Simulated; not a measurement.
**What a change does: geometry relaxation on TiO2**

System: TiO2 (C2/c, 6 atoms in the cell).
Method of run A: DFT r2SCAN, scalar-relativistic, plane waves, PAW, no spin polarisation.

The structure derives from a Materials Project entry. Text and figures count atoms from 1; the logs count them from 0 in places.

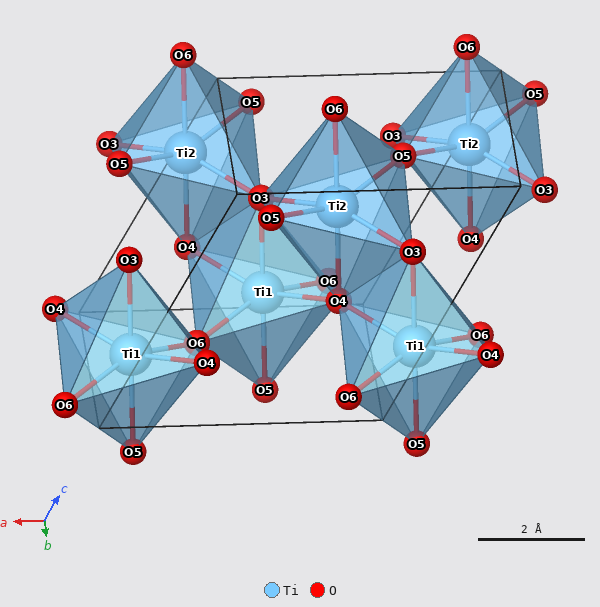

**Figure 1.** The input geometry (polyhedral view of the cell 2 times as large as that of the calculation, set on its symmetry axes, seen at an oblique angle; polyhedra are completed across the faces of the cell; atoms are numbered from 1 in the order of the input). An atom can appear more than once, as a periodic image.

## Input file, run A
```yaml
crystal:
  lattice:
    - [2.706034, -2.706655, 0.0]
    - [2.706034, 2.706655, 0.0]
    - [-2.633531, 0.0, 4.796637]
  atoms:
    - { symbol: Ti, position: [0.13411, 0.86589, 0.25] }
    - { symbol: Ti, position: [0.86589, 0.13411, 0.75] }
    - { symbol: O, position: [0.331221, 0.088755, 0.667149] }
    - { symbol: O, position: [0.668779, 0.911245, 0.332851] }
    - { symbol: O, position: [0.911245, 0.668779, 0.832851] }
    - { symbol: O, position: [0.088755, 0.331221, 0.167149] }
basis:
  ecutwfc: 500
kpoints:
  mp_grid: { grid: [8, 8, 6] }
hamiltonian:
  xc: r2scan
scf:
  occupations: { method: gaussian, width: 0.02 }
output:
  forces: true
  stress: true
  eigenvalues: true
relax:
  adjacent_minimum: "off"
  f_tol: 0.01
  max_steps: 60
  cell: { stress_tol: 0.05 }
```

Command:
```bash
dft run input.yaml --threads 1 --pin off --max-ram 2560MiB --backend cpu --events-out ev --progress --plain --runs-dir out
```

Hardware: 1 thread of AMD EPYC (Zen 5), 128 GiB of memory available, shared host.

## Output, shortened to warnings, some set-up lines, iterations and results (run A)
```
Basis set: ecut = 500 eV, 1741 PW (Γ), exchange–correlation on 120×120×160 points (64 copies of the dense FFT grid, shifted against one another)
Symmetry: 4 space group operations
k-points: 114 of 384
Initial density: superposition of atomic densities (neutral atoms: chi_scale 0, normalization atom), corrected by the library's trained network
[...]
SCF iter   1: F=—  HF=-7292.602998 eV  |F-HF|=—  |Δ(HF+E_count)|=         —  Δρ=2.71e-2  dr2=6.12e-1  dr2_τ=3.75e-1  ethr=1.77e-3  ⟨swp⟩=5.8  Hψ=14305  notcnv=0
SCF iter   2: F=—  HF=-7292.621359 eV  |F-HF|=—  |Δ(HF+E_count)|=   1.84e-2  Δρ=1.29e-2  dr2=6.06e-2  dr2_τ=3.27e-2  ethr=1.28e-3  ⟨swp⟩=3.0  Hψ=7494  notcnv=0  defer=188
SCF iter   3: F=—  HF=-7292.613501 eV  |F-HF|=—  |Δ(HF+E_count)|=   7.86e-3  Δρ=4.07e-3  dr2=7.46e-3  dr2_τ=5.97e-4  ethr=1.26e-4  ⟨swp⟩=2.1  Hψ=5553  notcnv=0  defer=188
SCF iter   4: F=—  HF=-7292.613367 eV  |F-HF|=—  |Δ(HF+E_count)|=   1.35e-4  Δρ=1.18e-3  dr2=5.73e-4  dr2_τ=1.18e-4  ethr=1.56e-5  ⟨swp⟩=2.0  Hψ=5073  notcnv=0  defer=188
SCF iter   5: F=—  HF=-7292.613442 eV  |F-HF|=—  |Δ(HF+E_count)|=   7.48e-5  Δρ=2.01e-4  dr2=4.34e-5  dr2_τ=1.86e-6  ethr=1.19e-6  ⟨swp⟩=2.0  Hψ=5188  notcnv=0  defer=188
[... 47 lines ...]
SCF iter   4: F=—  HF=-7292.663209 eV  |F-HF|=—  |Δ(HF+E_count)|=   2.47e-8  Δρ=2.61e-6  dr2=2.69e-9  dr2_τ=7.76e-10  ethr=2.69e-10  ⟨swp⟩=2.0  Hψ=4756  notcnv=0
SCF iter   5: F=—  HF=-7292.663209 eV  |F-HF|=—  |Δ(HF+E_count)|=  7.36e-10  Δρ=8.78e-7  dr2=1.11e-10  dr2_τ=8.85e-11  ethr=5.61e-12  ⟨swp⟩=2.1  Hψ=4844  notcnv=0
SCF iter   6: F=-7292.663209 eV  HF=-7292.663209 eV  |F-HF|=3.64e-12  |Δ(HF+E_count)|=  2.45e-10  Δρ=6.83e-8  dr2=1.93e-12  dr2_τ=9.94e-13  ethr=1.00e-12  ⟨swp⟩=4.5  Hψ=11243 …
SCF 7 converged in 6 iterations: F = -7292.663209 eV  dr2 = 1.93e-12
relax step   7: F+E_penalty+E_count = -7292.66320872 eV  Δ(F+E_penalty+E_count) = +1.211e-3 eV  max|allowed force component| = 4.378e-4 eV/Å  Δτ_max = 0.0000 Å  P = +0.015 …
basis re-selected at this cell: Δ(F+E_penalty+E_count) = +1.211e-3 eV, ΔP = +0.013 GPa vs the last step (what re-selecting the basis moved, of the pressure what is left beyond the Pulay correction that the steps carried, after the strain that the cell walked since its last selection, with what the …
SCF converged after 6 iterations
Free energy (F): -7292.663209 eV
Harris-Foulkes:  -7292.663209 eV  (|F-HF|=3.64e-12)
Internal energy: -7292.663209 eV  (E = F + TS)
E sigma→0 (E₀):  -7292.663209 eV
Fermi energy:    8.158921 eV
--- Per-component energies (eV) ---
  E_band       = -507.878406
  E_kinetic    = 1251.732095
  E_local      = -3571.125937  (includes V_loc(G=0)·N_el)
  E_nonlocal   = 191.965326
  E_hartree    = 1382.669027
  E_xc         = -482.717306
  E_vxc        = -693.321337  (∫ρ·V_xc dr)
  E_paw        = -2747.620074  (= ΣΔE_a)
  E_vpaw       = -498.332810  (= ΣTr[D̂ρ^β])
  E_aug_tail   = 0.004415  (compensation charges beyond the density's cutoff)
  E_vtau       = 45.861771  (kinetic-family band-sum trace: ∫τ·v_τ [+ j·A + Jᵃ·Aᵃ] dr)
  E_ewald      = -3316.936077
  E_core_change = -0.634678  (= ΣΔE_core)
  E_smearing   = -0.000000  (= −TS)
  E_closure    = -0.000000  (closes the sum)
  Σ components = -7292.663209   (vs F -7292.663209, Δ=0.00e0)
--- Forces (eV/Å), atoms counted from 1 ---
  atom   1  Ti     0.00000000     0.00000462     0.00000000
  atom   2  Ti    -0.00000000    -0.00000462    -0.00000000
  atom   3  O      0.00004181     0.00002052    -0.00043777
  atom   4  O     -0.00004181    -0.00002052     0.00043777
  atom   5  O     -0.00004181     0.00002052     0.00043777
  atom   6  O      0.00004181    -0.00002052    -0.00043777
  max |Σ_I F_I| component: 0.00e0 eV/Å
--- Stress (GPa, compression-positive) ---
        0.022494       0.000000       0.002281
        0.000000       0.022051      -0.000000
        0.002281      -0.000000       0.000271
  P = ⅓ Tr σ = 0.0149 GPa (0.149 kbar)
--- Relaxed structure (6 steps of the walk, 6 accepted, 1 SCFs on fresh bases) ---
[...]
```

For run B the input was changed thus:
```diff
+  dispersion: rvv10
```

What does this change do to the results?

The total energies belong to different models, so their difference says nothing on which is more stable or more accurate. The volume per atom goes from 11.40 to 11.32 Å³. The SCF takes 44 iterations over all geometry steps against 43. On the same kind of shared host run B took about 1.4 times as long.

## Output, shortened to warnings, some set-up lines, iterations and results (run B)
```
Basis set: ecut = 500 eV, 1741 PW (Γ), exchange–correlation on 128×128×180 points (64 copies of the dense FFT grid, shifted against one another)
Symmetry: 4 space group operations
k-points: 114 of 384
Initial density: superposition of atomic densities (neutral atoms: chi_scale 0, normalization atom), corrected by the library's trained network
[...]
SCF iter   1: F=—  HF=-7290.019466 eV  |F-HF|=—  |Δ(HF+E_count)|=         —  Δρ=2.59e-2  dr2=5.71e-1  dr2_τ=3.59e-1  ethr=1.77e-3  ⟨swp⟩=5.8  Hψ=14254  notcnv=0
SCF iter   2: F=—  HF=-7290.041514 eV  |F-HF|=—  |Δ(HF+E_count)|=   2.20e-2  Δρ=1.24e-2  dr2=5.62e-2  dr2_τ=2.92e-2  ethr=1.19e-3  ⟨swp⟩=3.0  Hψ=7526  notcnv=0  defer=188
SCF iter   3: F=—  HF=-7290.033789 eV  |F-HF|=—  |Δ(HF+E_count)|=   7.72e-3  Δρ=3.98e-3  dr2=8.46e-3  dr2_τ=5.86e-4  ethr=1.17e-4  ⟨swp⟩=2.1  Hψ=5561  notcnv=0  defer=188
SCF iter   4: F=—  HF=-7290.033047 eV  |F-HF|=—  |Δ(HF+E_count)|=   7.42e-4  Δρ=1.21e-3  dr2=6.78e-4  dr2_τ=1.21e-4  ethr=1.76e-5  ⟨swp⟩=2.0  Hψ=5070  notcnv=0  defer=188
SCF iter   5: F=—  HF=-7290.033133 eV  |F-HF|=—  |Δ(HF+E_count)|=   8.63e-5  Δρ=2.39e-4  dr2=6.76e-5  dr2_τ=2.47e-6  ethr=1.41e-6  ⟨swp⟩=2.1  Hψ=5275  notcnv=0  defer=188
[... 48 lines ...]
SCF iter   4: F=—  HF=-7290.097978 eV  |F-HF|=—  |Δ(HF+E_count)|=   9.28e-8  Δρ=2.75e-6  dr2=1.02e-9  dr2_τ=1.30e-9  ethr=5.25e-10  ⟨swp⟩=2.0  Hψ=5172  notcnv=0
SCF iter   5: F=—  HF=-7290.097978 eV  |F-HF|=—  |Δ(HF+E_count)|=   2.48e-9  Δρ=9.02e-7  dr2=1.30e-10  dr2_τ=1.00e-10  ethr=2.14e-12  ⟨swp⟩=2.0  Hψ=5617  notcnv=0
SCF iter   6: F=-7290.097978 eV  HF=-7290.097978 eV  |F-HF|=3.64e-12  |Δ(HF+E_count)|=  2.20e-10  Δρ=1.84e-7  dr2=1.47e-11  dr2_τ=3.61e-12  ethr=1.00e-12  ⟨swp⟩=4.9  Hψ=11404 …
SCF 7 converged in 6 iterations: F = -7290.097978 eV  dr2 = 1.47e-11
relax step   7: F+E_penalty+E_count = -7290.09797831 eV  Δ(F+E_penalty+E_count) = +1.525e-3 eV  max|allowed force component| = 1.088e-3 eV/Å  Δτ_max = 0.0000 Å  P = +0.018 …
basis re-selected at this cell: Δ(F+E_penalty+E_count) = +1.525e-3 eV, ΔP = +0.016 GPa vs the last step (what re-selecting the basis moved, of the pressure what is left beyond the Pulay correction that the steps carried, after the strain that the cell walked since its last selection, with what the …
SCF converged after 6 iterations
Free energy (F): -7290.097978 eV
Harris-Foulkes:  -7290.097978 eV  (|F-HF|=3.64e-12)
Internal energy: -7290.097978 eV  (E = F + TS)
E sigma→0 (E₀):  -7290.097978 eV
Fermi energy:    8.239182 eV
--- Per-component energies (eV) ---
  E_band       = -504.204042
  E_kinetic    = 1251.813533
  E_local      = -3554.521047  (includes V_loc(G=0)·N_el)
  E_nonlocal   = 191.791152
  E_hartree    = 1375.740300
  E_xc         = -480.228271
  E_vxc        = -692.337523  (∫ρ·V_xc dr)
  E_paw        = -2747.549579  (= ΣΔE_a)
  E_vpaw       = -498.258890  (= ΣTr[D̂ρ^β])
  E_aug_tail   = 0.003276  (compensation charges beyond the density's cutoff)
  E_vtau       = 45.824806  (kinetic-family band-sum trace: ∫τ·v_τ [+ j·A + Jᵃ·Aᵃ] dr)
  E_ewald      = -3326.512664
  E_core_change = -0.634678  (= ΣΔE_core)
  E_smearing   = -0.000000  (= −TS)
  E_closure    = 0.000000  (closes the sum)
  Σ components = -7290.097978   (vs F -7290.097978, Δ=0.00e0)
--- Forces (eV/Å), atoms counted from 1 ---
  atom   1  Ti     0.00000000    -0.00001973     0.00000000
  atom   2  Ti    -0.00000000     0.00001973    -0.00000000
  atom   3  O      0.00003219     0.00011256    -0.00108753
  atom   4  O     -0.00003219    -0.00011256     0.00108753
  atom   5  O     -0.00003219     0.00011256     0.00108753
  atom   6  O      0.00003219    -0.00011256    -0.00108753
  max |Σ_I F_I| component: 1.08e-19 eV/Å
--- Stress (GPa, compression-positive) ---
        0.025625       0.000000      -0.000903
        0.000000       0.027293      -0.000000
       -0.000903      -0.000000      -0.000294
  P = ⅓ Tr σ = 0.0175 GPa (0.175 kbar)
--- Relaxed structure (6 steps of the walk, 6 accepted, 1 SCFs on fresh bases) ---
  F+E_penalty+E_count = -7290.09797831 eV   max|allowed force component| = 1.088e-3 eV/Å   (the final SCF, on the basis selected at the relaxed cell)
  cell:  # Å, volume = 67.9146 Å³
    - [2.6694727569021213, -2.6695122311431354, -0.02011995532542312]
    - [2.6694727569021213, 2.6695122311431354, -0.02011995532542312]
[...]
```

## The two runs side by side

| quantity | run A | run B |
| --- | --- | --- |
| outcome | converged | converged |
| free energy per atom (eV) | −1215.4439 | −1215.0163 |
| gap on the mesh (eV) | 2.57 | 2.56 |
| pressure (GPa) | 0.01 | 0.02 |
| volume per atom (Å³) | 11.40 | 11.32 |
| largest force (eV/Å) | 0.000 | 0.001 |
| SCF iterations | 43 | 44 |
| irreducible k-points | 114 | 114 |
| wall time (shared host) | 72 s | 1.7 min |
